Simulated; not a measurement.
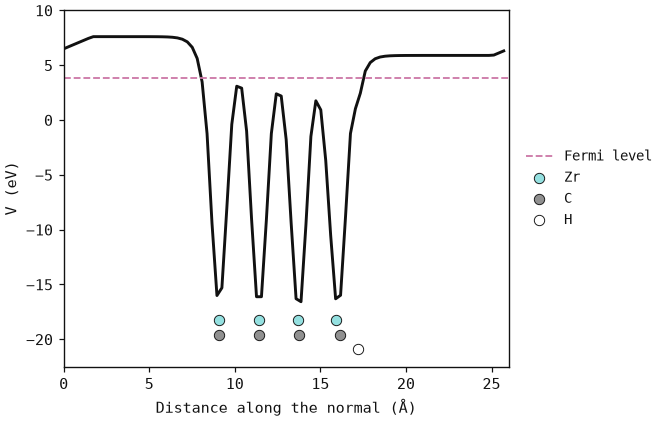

Plane-averaged electrostatic potential energy of an electron across the slab; circles at the bottom mark the heights of the atoms (positions after relaxation).

System: a (100) slab cut from ZrC (Fm-3m), of composition Zr$_{4}$HC$_{4}$ (not the bulk's), ended by ZrC planes, 9 atoms in the cell. Starting structure of the relaxation:

```yaml
crystal:
  lattice:
    - [3.30153, 0.00000, 0.00000]
    - [0.00000, 3.30153, 0.00000]
    - [0.00000, 0.00000, 26.00360]
  atoms:
    - { symbol: Zr, position: [0.00000, 0.00000, 0.32688] }
    - { symbol: C, position: [0.50000, 0.50000, 0.32688] }
    - { symbol: Zr, position: [0.50000, 0.50000, 0.41666] }
    - { symbol: C, position: [0.00000, 0.00000, 0.41666] }
    - { symbol: Zr, position: [0.00000, 0.00000, 0.50527] }
    - { symbol: C, position: [0.50000, 0.50000, 0.50646] }
    - { symbol: Zr, position: [0.50000, 0.50000, 0.59248] }
    - { symbol: C, position: [0.00000, 0.00000, 0.59534] }
    - { symbol: H, position: [0.75000, 0.25000, 0.65841] }
```

Method: DFT PBEsol, scalar-relativistic, plane waves, PAW, no spin polarisation, 9×9×1 k mesh, 420 eV cutoff.

Q: Read off the work function of each face.

A: The work function is 2.05 eV at the right face and 3.76 eV at the left.

Q: How thick are slab and vacuum?

A: The outermost atoms are 8.1 Å apart, which leaves 17.9 Å of vacuum in a cell 26.0 Å high.

Q: Do the two faces differ, and what does that say about the slab's dipole?

A: The vacuum level is 1.71 eV higher at the left than at the right, so the slab carries a dipole along its normal; the ramp in the vacuum, at or near the edge of the plot, is the dipole correction that keeps each side flat.

Time and hardware: the PBEsol relaxation behind this (9 atoms in its input) took 5.9 min (wall time) on one thread (processor not recorded). The program was a development build.
